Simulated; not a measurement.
# LaSe: elastic constants, part 2 of 2

This session takes LaSe and sets out to find the equilibrium cell, relax to small forces and stress and compute the elastic constants.

DFT PBEsol, scalar-relativistic, plane waves, PAW.

## (4) Tight relaxation for the response runs, with the smearing for a metal

Response runs need a geometry at rest under their own mesh and occupations; hence this stricter relaxation.

The input, input.yaml:

```yaml
crystal:
  lattice:
    - [0.0, 3.0095260562, 3.0095260562]
    - [3.0095260562, 0.0, 3.0095260562]
    - [3.0095260562, 3.0095260562, 0.0]
  atoms:
    - { symbol: La, position: [0.0, 0.0, 0.0] }
    - { symbol: Se, position: [0.5, 0.5, 0.5] }
basis:
  ecutwfc: 420
kpoints:
  mp_grid: { grid: [12, 12, 12] }
hamiltonian:
  xc: pbesol
scf:
  occupations: { method: fermi_dirac, width: 0.15 }
output:
  forces: true
  stress: true
  eigenvalues: true
relax:
  adjacent_minimum: "off"
  f_tol: 0.001
  max_steps: 60
  cell: { stress_tol: 0.01 }
```

Run with:

```sh
> dft run input.yaml --threads 1 --pin off --max-ram 2560MiB --backend cpu --events-out ev --progress --plain --runs-dir out
```

Standard output (excerpt; [...] marks lines left out):

```text
Warning: RAYON_NUM_THREADS=1 ignored (pool sized by the plan → 1); use --threads N
band count auto-derived: 19 (N_el = 27.0; filled up to band 14; 18 by the electrons, moments and atoms)
[...]
Pseudopotentials: kind: paw
Pseudopotential: La, paw, valence charge 11, recommended cutoff 420 eV (normal), La.paw
Pseudopotential: Se, paw, valence charge 16, recommended cutoff 420 eV (normal), Se.paw
Functional definition: PBEsol
[...]
Crystal: 2 atoms, lattice volume = 54.516 Å³
Basis set: ecut = 420 eV, 1067 PW (Γ), exchange–correlation on 60×60×60 points (8 copies of the dense FFT grid, shifted against one another)
Bands: 19, of which v1, the nominal top of the filled ones, is band 14 counted from 1 (13 counted from 0)
Symmetry: 48 space group operations
Space group: Fm-3m (ITA 225), of the structure as read, at distance tolerance 3.8e-5 Å
k-points: 72 of 1728
[...]
       -0.000688      -0.000000      -0.000000
       -0.000000      -0.000688      -0.000000
       -0.000000      -0.000000      -0.000688
  P = ⅓ Tr σ = -0.0007 GPa (-0.007 kbar)
--- Band table (eV; the first three rows and the last of 72) ---
  k-point 0: bands = ["-36.2105", "-36.2105", "-36.2008", "-36.2008", "-36.2008", "-20.8503", "-4.4249", "-4.4249", "-4.4249", "-1.8826", "9.3657", "9.3657", "9.3657", "12.3820", "12.3820", "12.3820", "13.3125", "13.3125", "13.4422"]
[...]
--- Relaxed structure (3 steps of the walk, 2 accepted, 1 SCFs on fresh bases) ---
  F+E_penalty+E_count = -11589.58268864 eV   max|allowed force component| = 1.150e-30 eV/Å   (the final SCF, on the basis selected at the relaxed cell)
  cell:  # Å, volume = 54.6442 Å³
    - [-1.6559959106910665e-34, 3.0118824447610484, 3.0118824447610484]
    - [3.0118824447610484, -3.7100677614521017e-34, 3.0118824447610484]
    - [3.0118824447610484, 3.0118824447610484, 5.09537203289559e-35]
  atoms:
    - { symbol: La, position: [2.4440554242820323e-48, -2.216701431325564e-48, -2.4819477564414435e-48] }
    - { symbol: Se, position: [0.5, 0.5, 0.5] }
```

It took 14 s on 1 thread of Arm Neoverse V2, shared host; peak memory 0.39 GiB.

The steps of the relaxation:

| step | E - E(step 1) (eV/cell) | largest force component (eV/Å) | pressure (GPa) | volume (Å³) |
| --- | --- | --- | --- | --- |
| 1 | 0.0000 | 0.0000 | 0.18 | 54.52 |
| 2 | 0.0000 | 0.0000 | -0.20 | 54.79 |
| 3 | -0.0001 | 0.0000 | 0.00 | 54.64 |
| 4 | -0.0001 | 0.0000 | 0.00 | 54.64 |

Step 1 is the start. Step 4 repeats the geometry before it on a plane-wave basis chosen anew for that cell, so its energy need not be comparable with the rows above. Step 2 was tried and not accepted.

Lengths and angles in the start's conventional setting:

|  | before | after | change |
| --- | --- | --- | --- |
| a (Å) | 6.019 | 6.024 | +0.1 % |
| b (Å) | 6.019 | 6.024 | +0.1 % |
| c (Å) | 6.019 | 6.024 | +0.1 % |
| volume (Å³/atom) | 27.26 | 27.32 | +0.2 % |
| shortest distance (Å) | 3.010 | 3.012 | +0.1 % |
| space group (0.01 Å) | Fm-3m | Fm-3m | same |

Forces and stress were held to the start's 48 operations: a distortion of lower symmetry was not tested.

## (5) Elastic constants, atoms relaxed

The input, input.yaml:

```yaml
crystal:
  lattice:
    - [0.0, 3.0118824448, 3.0118824448]
    - [3.0118824448, 0.0, 3.0118824448]
    - [3.0118824448, 3.0118824448, 0.0]
  atoms:
    - { symbol: La, position: [0.0, 0.0, 0.0] }
    - { symbol: Se, position: [0.5, 0.5, 0.5] }
basis:
  ecutwfc: 420
kpoints:
  mp_grid: { grid: [12, 12, 12] }
hamiltonian:
  xc: pbesol
scf:
  occupations: { method: fermi_dirac, width: 0.15 }
output:
  forces: true
  stress: true
  eigenvalues: true
elastic:
  mode: relaxed_ion
  amplitude: 0.005
```

Run with:

```sh
> dft run input.yaml --threads 1 --pin off --max-ram 2560MiB --backend cpu --events-out ev --progress --plain --runs-dir out
```

Standard output:

```text
Warning: RAYON_NUM_THREADS=1 ignored (pool sized by the plan → 1); use --threads N
band count auto-derived: 20 (N_el = 27.0; filled up to band 14; 18 by the electrons, moments and atoms)
Engine: dft, aarch64-unknown-linux-gnu
Pseudopotentials: kind: paw
Pseudopotential: La, paw, valence charge 11, recommended cutoff 420 eV (normal), La.paw
Pseudopotential: Se, paw, valence charge 16, recommended cutoff 420 eV (normal), Se.paw
Functional definition: PBEsol
  exchange = pbesol_x
  correlation = pbesol_c
Crystal: 2 atoms, lattice volume = 54.644 Å³
Basis set: ecut = 420 eV, 1067 PW (Γ), exchange–correlation on 60×60×60 points (8 copies of the dense FFT grid, shifted against one another)
Bands: 20, of which v1, the nominal top of the filled ones, is band 14 counted from 1 (13 counted from 0)
Symmetry: 48 space group operations
Space group: Fm-3m (ITA 225), of the structure as read, at distance tolerance 3.8e-5 Å
k-points: 72 of 1728
Non-local potential: La, projectors of the file, l = 0: 3, l = 1: 2, l = 2: 2, l = 3: 3
Non-local potential: Se, projectors of the file, l = 0: 2, l = 1: 2, l = 2: 3, l = 3: 1
PAW form: soft (Blöchl's): semilocal exchange-correlation on the pseudo side does not see the compensation charge
PAW frozen core: La, regenerated for the run's functional, and the local potential with it (the file was generated under x = pbe(κ = 0.804, μ = 0.2195149727645171), c = pbe(β = 0.06672455060314922))
PAW frozen core: Se, regenerated for the run's functional, and the local potential with it (the file was generated under x = pbe(κ = 0.804, μ = 0.2195149727645171), c = pbe(β = 0.06672455060314922))
PAW one-centre angular grid: La, 590 points (default); XC on 64 Gauss nodes
PAW one-centre angular grid: Se, 590 points (default); XC on 64 Gauss nodes
Initial density: superposition of atomic densities (neutral atoms: chi_scale 0, normalization atom), corrected by the library's trained network
Initial wavefunctions: pseudopotential atomic-orbital guess
Functional: x = pbesol(κ = 0.804, μ = 0.12345679012345678), c = pbesol(β = 0.046)
SCF iter   1: F=—  HF=-11589.584138 eV  |F-HF|=—  |Δ(HF+E_count)|=         —  Δρ=2.10e-3  dr2=3.31e-3  ethr=1.77e-3  ⟨swp⟩=5.0  Hψ=5599  notcnv=0
preconditioner: auto → Kerker (q_TF=auto, 2.426 Å⁻¹)  [metal: Δε(μ)=0.115 eV  Ē_g=11.791 eV  σ=0.150 eV  W_gap=0.18  n_scr=14 (ndim 8)  ℏωp=19.5 eV  f_vac=0.000  D(μ)=1.13/eV (n_scr^D=8)]
SCF iter   2: F=—  HF=-11589.582843 eV  |F-HF|=—  |Δ(HF+E_count)|=   1.30e-3  Δρ=1.20e-3  dr2=9.77e-4  ethr=1.23e-5  ⟨swp⟩=2.2  Hψ=2959  notcnv=0
SCF iter   3: F=—  HF=-11589.582718 eV  |F-HF|=—  |Δ(HF+E_count)|=   1.25e-4  Δρ=4.91e-4  dr2=1.90e-4  ethr=3.62e-6  ⟨swp⟩=2.0  Hψ=1535  notcnv=0
SCF iter   4: F=—  HF=-11589.582692 eV  |F-HF|=—  |Δ(HF+E_count)|=   2.68e-5  Δρ=1.31e-4  dr2=8.54e-6  ethr=7.04e-7  ⟨swp⟩=2.0  Hψ=1745  notcnv=0
SCF iter   5: F=—  HF=-11589.582689 eV  |F-HF|=—  |Δ(HF+E_count)|=   2.16e-6  Δρ=2.88e-5  dr2=3.17e-7  ethr=3.16e-8  ⟨swp⟩=2.4  Hψ=2156  notcnv=0
SCF iter   6: F=—  HF=-11589.582690 eV  |F-HF|=—  |Δ(HF+E_count)|=   3.72e-7  Δρ=7.49e-6  dr2=4.54e-8  ethr=1.17e-9  ⟨swp⟩=2.0  Hψ=2407  notcnv=0
SCF iter   7: F=—  HF=-11589.582690 eV  |F-HF|=—  |Δ(HF+E_count)|=   3.96e-9  Δρ=1.56e-6  dr2=8.97e-10  ethr=1.68e-10  ⟨swp⟩=2.0  Hψ=2563  notcnv=0
SCF iter   8: F=—  HF=-11589.582690 eV  |F-HF|=—  |Δ(HF+E_count)|=  3.47e-10  Δρ=4.27e-7  dr2=8.77e-11  ethr=3.32e-12  ⟨swp⟩=2.0  Hψ=2218  notcnv=0
SCF iter   9: F=—  HF=-11589.582690 eV  |F-HF|=—  |Δ(HF+E_count)|=  4.00e-11  Δρ=7.79e-8  dr2=2.43e-12  ethr=3.25e-13 (applied; sched 1.00e-12)  ⟨swp⟩=2.7  Hψ=2601  notcnv=0
SCF iter  10: F=-11589.582690 eV  HF=-11589.582690 eV  |F-HF|=0.00e0  |Δ(HF+E_count)|=  3.64e-12  Δρ=8.65e-9  dr2=3.23e-14  ethr=1.00e-12  ⟨swp⟩=3.7  Hψ=5503  notcnv=0
SCF 1 converged in 10 iterations: F = -11589.582690 eV  dr2 = 3.23e-14
Crystal: 2 atoms, lattice volume = 54.098 Å³
Basis set: ecut = 420 eV, 1065 PW (Γ), exchange–correlation on 60×60×60 points (8 copies of the dense FFT grid, shifted against one another)
Symmetry: 16 space group operations
k-points: 163 of 1728
Initial density: handed on by an earlier stage of this run
Initial wavefunctions: those handed on with the density
[... 2 lines left out ...]
preconditioner: auto → Kerker (q_TF=auto, 2.430 Å⁻¹)  [metal: Δε(μ)=0.028 eV  Ē_g=11.813 eV  σ=0.150 eV  W_gap=0.05  n_scr=14 (ndim 8)  ℏωp=19.6 eV  f_vac=0.000  D(μ)=1.12/eV (n_scr^D=8)]
[... 9 lines left out ...]
SCF 2 converged in 10 iterations: F = -11589.579280 eV  dr2 = 4.59e-14
Crystal: 2 atoms, lattice volume = 55.191 Å³
[... 2 lines left out ...]
preconditioner: auto → Kerker (q_TF=auto, 2.422 Å⁻¹)  [metal: Δε(μ)=0.014 eV  Ē_g=11.766 eV  σ=0.150 eV  W_gap=0.02  n_scr=14 (ndim 8)  ℏωp=19.4 eV  f_vac=0.000  D(μ)=1.16/eV (n_scr^D=8)]
[... 7 lines left out ...]
SCF 3 converged in 8 iterations: F = -11589.579557 eV  dr2 = 4.84e-14
Crystal: 2 atoms, lattice volume = 54.917 Å³
[... 1 line left out ...]
preconditioner: auto → Kerker (q_TF=auto, 2.424 Å⁻¹)  [metal: Δε(μ)=0.097 eV  Ē_g=11.784 eV  σ=0.150 eV  W_gap=0.16  n_scr=14 (ndim 8)  ℏωp=19.4 eV  f_vac=0.000  D(μ)=1.15/eV (n_scr^D=8)]
[... 4 lines left out ...]
SCF 4 converged in 5 iterations: F = -11589.581890 eV  dr2 = 6.40e-14
Crystal: 2 atoms, lattice volume = 54.371 Å³
[... 1 line left out ...]
preconditioner: auto → Kerker (q_TF=auto, 2.428 Å⁻¹)  [metal: Δε(μ)=0.013 eV  Ē_g=11.804 eV  σ=0.150 eV  W_gap=0.02  n_scr=14 (ndim 8)  ℏωp=19.5 eV  f_vac=0.000  D(μ)=1.13/eV (n_scr^D=8)]
[... 4 lines left out ...]
SCF 5 converged in 5 iterations: F = -11589.581857 eV  dr2 = 2.02e-14
Crystal: 2 atoms, lattice volume = 54.643 Å³
Symmetry: 8 space group operations
k-points: 280 of 1728
[... 2 lines left out ...]
preconditioner: auto → Kerker (q_TF=auto, 2.426 Å⁻¹)  [metal: Δε(μ)=0.016 eV  Ē_g=11.794 eV  σ=0.150 eV  W_gap=0.03  n_scr=14 (ndim 8)  ℏωp=19.5 eV  f_vac=0.000  D(μ)=1.14/eV (n_scr^D=8)]
[... 8 lines left out ...]
SCF 6 converged in 9 iterations: F = -11589.582411 eV  dr2 = 2.02e-14
[... 2 lines left out ...]
preconditioner: auto → Kerker (q_TF=auto, 2.426 Å⁻¹)  [metal: Δε(μ)=0.017 eV  Ē_g=11.794 eV  σ=0.150 eV  W_gap=0.03  n_scr=14 (ndim 8)  ℏωp=19.5 eV  f_vac=0.000  D(μ)=1.14/eV (n_scr^D=8)]
[... 5 lines left out ...]
SCF iter   7: F=—  HF=-11589.582411 eV  |F-HF|=—  |Δ(HF+E_count)|=    0.00e0  Δρ=2.40e-8  dr2=2.97e-13  ethr=9.40e-15 (applied; sched 1.00e-12)  ⟨swp⟩=2.0  Hψ=8594  notcnv=0
SCF iter   8: F=-11589.582411 eV  HF=-11589.582411 eV  |F-HF|=5.46e-12  |Δ(HF+E_count)|=  1.82e-12  Δρ=8.95e-9  dr2=4.56e-14  ethr=1.00e-12  ⟨swp⟩=4.0  Hψ=17600  notcnv=0
SCF 7 converged in 8 iterations: F = -11589.582411 eV  dr2 = 4.56e-14
SCF iter   1: F=—  HF=-11589.582617 eV  |F-HF|=—  |Δ(HF+E_count)|=         —  Δρ=6.55e-5  dr2=4.82e-8  ethr=1.00e-12  ⟨swp⟩=11.2  Hψ=43447  notcnv=0
preconditioner: auto → Kerker (q_TF=auto, 2.426 Å⁻¹)  [metal: Δε(μ)=0.098 eV  Ē_g=11.796 eV  σ=0.150 eV  W_gap=0.16  n_scr=14 (ndim 8)  ℏωp=19.5 eV  f_vac=0.000  D(μ)=1.14/eV (n_scr^D=8)]
SCF iter   2: F=—  HF=-11589.582620 eV  |F-HF|=—  |Δ(HF+E_count)|=   2.91e-6  Δρ=3.32e-5  dr2=1.24e-8  ethr=1.00e-12  ⟨swp⟩=2.9  Hψ=12457  notcnv=0
SCF iter   3: F=—  HF=-11589.582621 eV  |F-HF|=—  |Δ(HF+E_count)|=   1.00e-6  Δρ=2.37e-8  dr2=1.11e-13  ethr=1.00e-12  ⟨swp⟩=2.0  Hψ=7852  notcnv=0
SCF iter   4: F=-11589.582621 eV  HF=-11589.582621 eV  |F-HF|=1.82e-12  |Δ(HF+E_count)|=  5.46e-12  Δρ=9.28e-9  dr2=3.08e-14  ethr=1.00e-12  ⟨swp⟩=4.9  Hψ=20360  notcnv=0
SCF 8 converged in 4 iterations: F = -11589.582621 eV  dr2 = 3.08e-14
SCF iter   1: F=—  HF=-11589.582617 eV  |F-HF|=—  |Δ(HF+E_count)|=         —  Δρ=6.55e-5  dr2=4.82e-8  ethr=1.00e-12  ⟨swp⟩=11.2  Hψ=45097  notcnv=0
preconditioner: auto → Kerker (q_TF=auto, 2.426 Å⁻¹)  [metal: Δε(μ)=0.098 eV  Ē_g=11.797 eV  σ=0.150 eV  W_gap=0.16  n_scr=14 (ndim 8)  ℏωp=19.5 eV  f_vac=0.000  D(μ)=1.14/eV (n_scr^D=8)]
SCF iter   2: F=—  HF=-11589.582620 eV  |F-HF|=—  |Δ(HF+E_count)|=   2.91e-6  Δρ=3.32e-5  dr2=1.24e-8  ethr=1.00e-12  ⟨swp⟩=3.0  Hψ=12467  notcnv=0
SCF iter   3: F=—  HF=-11589.582621 eV  |F-HF|=—  |Δ(HF+E_count)|=   1.00e-6  Δρ=2.38e-8  dr2=1.15e-13  ethr=1.00e-12  ⟨swp⟩=2.1  Hψ=7970  notcnv=0
SCF iter   4: F=-11589.582621 eV  HF=-11589.582621 eV  |F-HF|=1.82e-12  |Δ(HF+E_count)|=  1.82e-12  Δρ=9.35e-9  dr2=3.25e-14  ethr=1.00e-12  ⟨swp⟩=4.9  Hψ=20274  notcnv=0
SCF 9 converged in 4 iterations: F = -11589.582621 eV  dr2 = 3.25e-14
SCF converged after 10 iterations
Free energy (F): -11589.582690 eV
Harris-Foulkes:  -11589.582690 eV  (|F-HF|=0.00e0)
Internal energy: -11589.497636 eV  (E = F + TS)
E sigma→0 (E₀):  -11589.540163 eV
Entropy (-TS):   -0.085054 eV (-42.527 meV/atom)
Fermi energy:    12.245062 eV
--- Per-component energies (eV) ---
  E_band       = -373.744178
  E_kinetic    = 313.061201
  E_local      = -2791.288229  (includes V_loc(G=0)·N_el)
  E_nonlocal   = -494.682588
  E_hartree    = 1347.128268
  E_xc         = -243.069292
  E_vxc        = -247.240886  (∫ρ·V_xc dr)
  E_paw        = -7197.390788  (= ΣΔE_a)
  E_vpaw       = 152.150388  (= ΣTr[D̂ρ^β])
  E_aug_tail   = -0.000607  (compensation charges beyond the density's cutoff)
  E_ewald      = -2524.433561
  E_core_change = 1.177960  (= ΣΔE_core)
  E_smearing   = -0.085054  (= −TS)
  E_closure    = -0.000000  (closes the sum)
  Σ components = -11589.582690   (vs F -11589.582690, Δ=0.00e0)
--- Forces (eV/Å), atoms counted from 1 ---
  atom   1  La    -0.00000000     0.00000000     0.00000000
  atom   2  Se     0.00000000    -0.00000000    -0.00000000
  max |Σ_I F_I| component: 1.53e-30 eV/Å
--- Stress (GPa, compression-positive) ---
       -0.000596       0.000000       0.000000
       -0.000000      -0.000596       0.000000
       -0.000000      -0.000000      -0.000596
  P = ⅓ Tr σ = -0.0006 GPa (-0.006 kbar)
--- Band table (eV; the first three rows and the last of 72) ---
  k-point 0: bands = ["-36.2105", "-36.2105", "-36.2008", "-36.2008", "-36.2008", "-20.8503", "-4.4249", "-4.4249", "-4.4249", "-1.8826", "9.3657", "9.3657", "9.3657", "12.3820", "12.3820", "12.3820", "13.3125", "13.3125", "13.4422", "13.5131"]
  k-point 1: bands = ["-36.2105", "-36.2105", "-36.2008", "-36.2008", "-36.2008", "-20.8466", "-4.5269", "-4.4275", "-4.4275", "-1.7595", "9.0665", "9.2004", "9.2004", "12.3584", "12.4806", "12.4806", "13.4787", "13.4787", "13.6236", "13.7551"]
  k-point 2: bands = ["-36.2105", "-36.2105", "-36.2008", "-36.2008", "-36.2008", "-20.8363", "-4.7693", "-4.4344", "-4.4344", "-1.4576", "8.4114", "8.8225", "8.8225", "12.3536", "12.7457", "12.7457", "13.7528", "13.7528", "13.8246", "14.1536"]
  k-point 71: bands = ["-36.2107", "-36.2105", "-36.2008", "-36.2008", "-36.2007", "-20.7758", "-4.8523", "-4.8192", "-4.8192", "-1.2183", "7.7563", "8.6019", "8.6019", "12.7472", "12.7472", "13.8869", "13.8869", "13.9507", "14.0635", "14.0837"]
--- Elastic constants: 2 strain directions × 4 members + reference (group order 48) ---
  dense FFT box of the reference and of every strained cell: 30×30×30
  strains applied: 11, 23; error gains: componentwise 1.00 (the most a stress slope's error grows in a printed constant), spectral 1.73 (1 for all six strains in a standard setting)
  C = ∂σ_k/∂η_j (tension-positive GPa; Voigt order 11 22 33 23 13 12):
       191.656     18.323     18.323      0.000      0.000      0.000
        18.323    191.656     18.323      0.000     -0.000      0.000
        18.323     18.323    191.656      0.000      0.000     -0.000
         0.000      0.000      0.000     16.452      0.000     -0.000
        -0.000      0.000     -0.000     -0.000     16.452      0.000
         0.000     -0.000     -0.000     -0.000     -0.000     16.452
  reference stress σ⁰ (GPa):      0.001      0.001      0.001      0.000      0.000     -0.000
  C* (energy form; C + prestress term) asymmetry max|C*_kj − C*_jk| = 7.105e-15 GPa — a small one proves nothing (zero by symmetry where the batch's group is 432, −43m or m−3m); a large one is finite-difference/SCF noise where every solve meets its electron count
  moduli (Voigt/Reuss/Hill, GPa): K = 76.10/76.10/76.10   G = 44.54/24.34/34.44   E = 89.77   ν = 0.303
  mechanically stable: yes (min eigenvalue of sym C = 16.45 GPa)
  strain η (Voigt 11):  stress-route row diagonal C_11 = 191.66 GPa, energy-path curvature d²(F+E_count+ΔE)/dδ²/Ω₀ = 191.55 GPa
    cells at ±δ against ±2δ: C11 191.76 and 192.08 GPa, apart by 0.17 % of the column's largest entry
         δ    σ_11 (GPa)             F (eV)   n_scf  n_hpsi   n_pw
    -1.000e-2      -2.0442      -11589.5792803      10   71651   1070   relax 0 steps, max|allowed force component| 9.47e-30 eV/Å
    -5.000e-3      -0.9892      -11589.5818571       5   61478   1073   relax 0 steps, max|allowed force component| 9.07e-30 eV/Å
     5.000e-3       0.9285      -11589.5818901       5   65397   1098   relax 0 steps, max|allowed force component| 5.13e-30 eV/Å
     1.000e-2       1.7974      -11589.5795570       8   62361   1098   relax 0 steps, max|allowed force component| 5.92e-30 eV/Å
  strain η (Voigt 23):  stress-route row diagonal C_44 = 16.45 GPa, energy-path curvature d²(F+E_count+ΔE)/dδ²/Ω₀ = 16.39 GPa
    cells at ±δ against ±2δ: C44 16.45 and 16.46 GPa, apart by 0.02 % of the column's largest entry
         δ    σ_23 (GPa)             F (eV)   n_scf  n_hpsi   n_pw
    -1.000e-2      -0.1646      -11589.5824106       9  113505   1080   relax 0 steps, max|allowed force component| 4.34e-29 eV/Å
    -5.000e-3      -0.0823      -11589.5826208       4   91490   1082   relax 0 steps, max|allowed force component| 4.56e-29 eV/Å
     5.000e-3       0.0823      -11589.5826208       4   89790   1082   relax 0 steps, max|allowed force component| 3.68e-29 eV/Å
     1.000e-2       0.1646      -11589.5824106       8  102383   1080   relax 0 steps, max|allowed force component| 3.87e-29 eV/Å
```

It took 85 s on 1 thread of Arm Neoverse V2, shared host; peak memory 0.56 GiB.

What follows for a polycrystal (Hill averages; density 6.621 g/cm³):

| quantity | value |
| --- | --- |
| bulk modulus B | 76.1 GPa |
| shear modulus G | 34.4 GPa |
| B/G | 2.21 |
| universal anisotropy index | 4.15 |
| sound speeds v_l, v_t | 4293, 2281 m/s |
| Debye temperature Θ | 252 K |

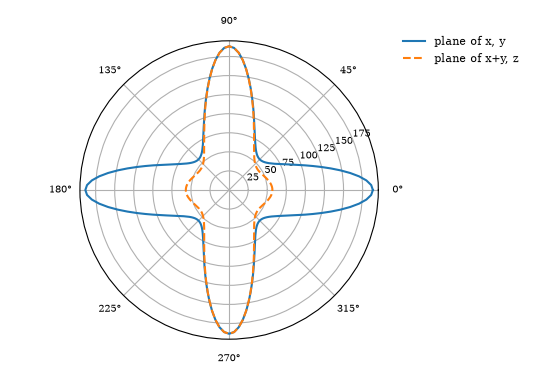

Young's modulus (GPa, as the radius) by direction in planes through the Cartesian axes; the angle runs from the first direction named to the second, and planes that repeat another are left out.

## (6) Outcome

What follows sums up all 2 parts. Changes of volume or cell count from the first structure of part 1.

| quantity | value |
| --- | --- |
| relaxed cell (conventional) | a = 6.024 Å, b = 6.024 Å, c = 6.024 Å, α = 90.00°, β = 90.00°, γ = 90.00° |
| space group (0.01 Å) | Fm-3m (No. 225) |
| volume | 27.32 Å³/atom |
| C11, C12, C44 (relaxed-ion) | 192, 18, 16 GPa |
| B, G, E (Hill) (relaxed-ion) | 76, 34, 90 GPa |
| Poisson ratio (relaxed-ion) | 0.30 |
| Debye temperature | 252 K |

The cell shrank by 1.8 % in volume on relaxing. The start is a reported cell, which holds thermal expansion that this zero-temperature run lacks. A measured lattice constant a of LaSe is 6.067 Å (powder; “Elastic constants and high-pressure structural transitions in lanthanum monochalcogenides from experiment and theory”, 2007, arxiv:cond-mat/0701778); the calculated 6.024 Å misses it by -0.7 %. That is the cell relaxed with PBEsol, without thermal expansion or zero-point motion. It is stable against strain: the least eigenvalue of C is 16 GPa. By Pugh's rule of thumb B/G = 2.21 (over 1.75) points to a ductile solid; Young's modulus ranges from about 46 to 188 GPa with direction. The runs treat La without spin-orbit coupling. The final runs have no spin polarisation, so no magnetic state was tried and one may lie lower. For a metal these values are sensitive to the k mesh.
